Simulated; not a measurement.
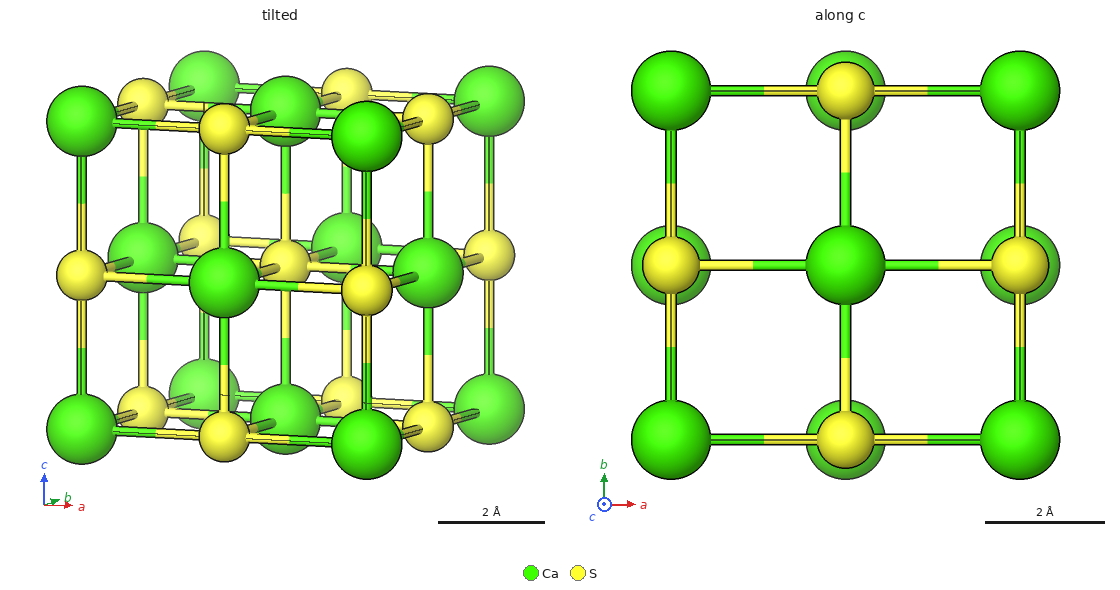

An orthographic ball-and-stick view of the structure, slightly off an axis and along the c axis. The conventional unit cell is drawn as a box.

Work out the formula from the picture.

CaS. The cell holds 4 Ca, 4 S, counting shared atoms by their share.

What kind of lattice is this?

Face-centred cubic.

Space group?

Fm-3m (No. 225), with Ca on 4a and S on 4b.

Identify the structure type.

Rock salt (NaCl type).

Describe the coordination of S.

Six Ca in an octahedral arrangement at about 2.9 Å.

How do the bonded atoms link up through the crystal?

The bonds build a three-dimensional framework.

Origin of the cell: a structure as deposited in the Crystallography Open Database, with elements exchanged, so it need not be a known form of the compound. The cell was then strained or its atoms displaced on purpose. It was run through an electronic-structure code as a DFT input.

At this level of theory the cell isn't at rest (stretched, at -6 GPa), so its distances can differ from those at equilibrium, the more so the softer the solid.

Run time: the PBEsol single point behind this (2 atoms in its input) needed 2.7 s on one thread (processor not recorded). The command was `dft run input.yaml --threads 1 --pin off --max-ram 1331MiB --backend cpu --events-out ev --progress --plain --runs-dir out`. The program was a development build.
